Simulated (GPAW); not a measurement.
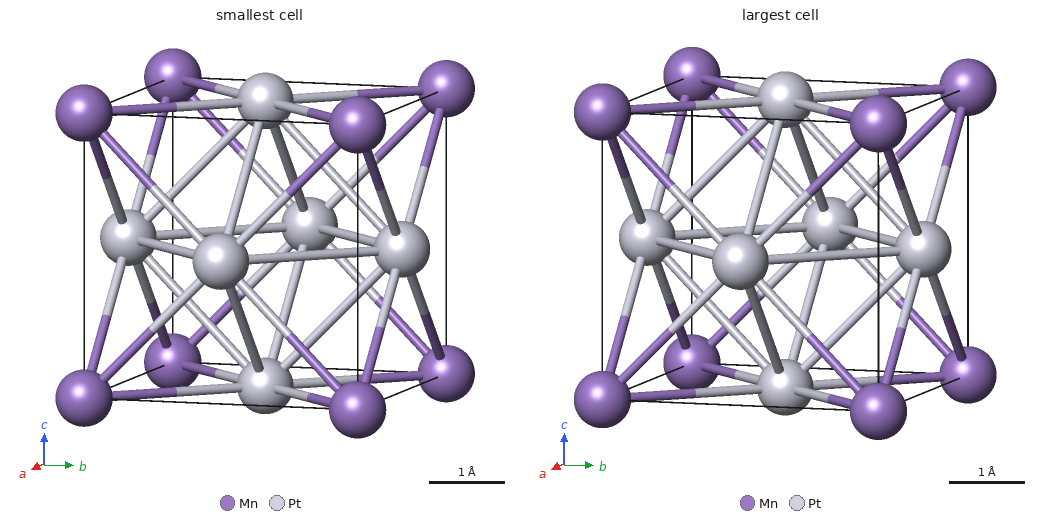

MnPt₃, Cu₃Au (L1₂) type, space group Pm-3m (No. 221), relaxed (cell and atoms, zero pressure) with five choices of dispersion term on top of PBEsol; the smallest and the largest of the relaxed conventional cells are drawn to one scale (sticks follow a distance rule). The start was a structure as deposited in the Crystallography Open Database.

Alike in all runs: GPAW 26.7.0; functional PBEsol; potentials PAW data sets generated in the run's folder for this functional; cutoff 600 eV; k mesh 5 × 5 × 5 on the run's cell of 4 atoms; occupations fermi-dirac, width 0.05 eV; collinear spin, ferromagnetic start; no spin-orbit coupling. All runs are metallic.

```tsv
level	volume (Å³/atom)	a (Å)	moment (μB/atom)
none	14.52	3.873	1.02
D3	14.15	3.839	1.00
D4	?	?	?
D3(BJ)	14.14	3.838	1.00
D3(BJ)-ATM	14.25	3.848	1.01
```

Q: Fill in the row of D4.

A: Volume 14.31 Å³/atom; a 3.854 Å; moment 1.01 μB/atom. That is between D3(BJ)-ATM and none in volume.

Q: Order the levels by the relaxed volume, smallest first.

A: D3(BJ) (14.14 Å³/atom), D3 (14.15 Å³/atom), D3(BJ)-ATM (14.25 Å³/atom), D4 (14.31 Å³/atom), none (14.52 Å³/atom). Rows within a few tenths of a per cent can't be told apart.

Caveat: each step starts from the last one's moments, so a moment once lost doesn't come back; the grids may change between steps; a cell with one magnetic atom can't hold antiferromagnetic order, which such compounds often take; pairwise dispersion terms can overbind metals strongly; spin-orbit coupling is left out, which matters for Pt, if less for volumes and forces than for levels.

Time and hardware: 5 timed runs behind this (inputs of 4 atoms) took 2.5 to 3.6 min of wall time each (median 3.6 min), on one thread of Intel Xeon Platinum 8488C (Sapphire Rapids). Of these: PBEsol cell relaxation, 2.5 min; PBEsol+D4 cell relaxation, 3.4 min; PBEsol+D3 cell relaxation, 3.6 min; PBEsol+D3(BJ) cell relaxation, 3.6 min. Each time covers all that its run computed. The hosts were shared with other jobs, which can slow a run.
